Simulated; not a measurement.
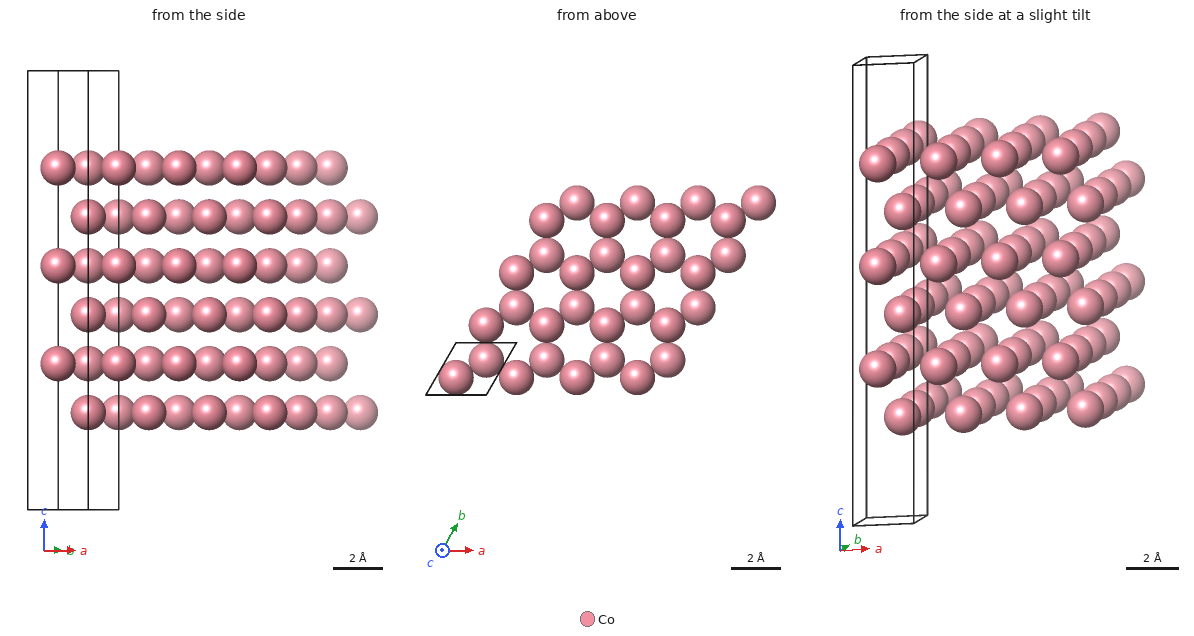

A spheres-only picture of a periodic slab, seen from the side, from above and from the side at a slight tilt. The surface normal points up in side views; the box is the simulation cell. 4×4 cells are drawn in the plane, with atoms at the edges repeated.

The cell holds 6 Co.

What is the thickness of the slab?

About 10 Å from the lowest to the highest atom, with about 8 Å of vacuum to the next image.

What is the order of the atomic planes, starting from the top?

Six planes: Co / Co / Co / Co / Co / Co.

The structure was taken from a structure as deposited in the Crystallography Open Database. The crystal was then opened or pressed together across a cut. A calculation with the program used it as input.

The PBE single point behind this (6 atoms in its input) took 69 s on 2 threads of AMD EPYC 9R45 (Zen 5), with a peak memory of 2.7 GiB. The host was shared, so the time is rough. The program was a development build.
